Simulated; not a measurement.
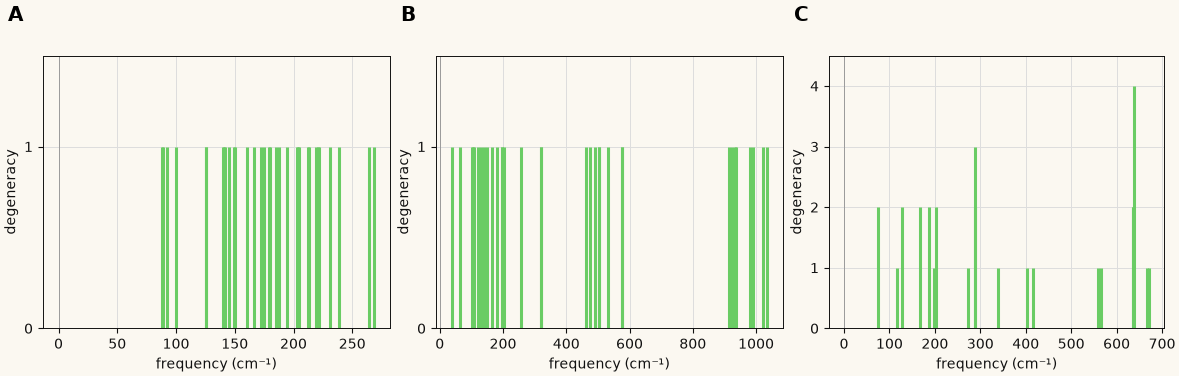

Each panel shows the zone-centre optical phonon frequencies (the three acoustic modes are left out) for one of these solids: BiPO₄, P2_1/m (No. 11), 13.4 Å³/atom; Ti₃AlC₂, P6_3/mmc (No. 194), 12.4 Å³/atom; ZrAs₂, Pnma (No. 62), 18.6 Å³/atom.

Calculation: harmonic phonon frequencies at the zone centre with atoms at rest in the given cell, without the long-range term of polar modes, the three translations left out, imaginary frequencies are negative; plane waves with PAW datasets, Γ-centred k mesh. Level: PBEsol, no spin polarisation.

Question: Match the panels to the solids.

Answer: A is ZrAs₂ (modes from 88.3 to 268.3 cm⁻¹); B is BiPO₄ (modes from 37.2 to 1033.7 cm⁻¹); C is Ti₃AlC₂ (modes from 75.4 to 671.0 cm⁻¹).

For Ti₃AlC₂, limits of the calculation: metal sensitive to the k mesh.

For ZrAs₂, limits of the calculation: metal sensitive to the k mesh.

Run times: 3 timed runs behind this (PBEsol phonon) needed 4.7 to 16 min of wall time each, on 4 threads of Arm Neoverse N1 or Arm Neoverse V1. The hosts were shared, and the program was a development build.
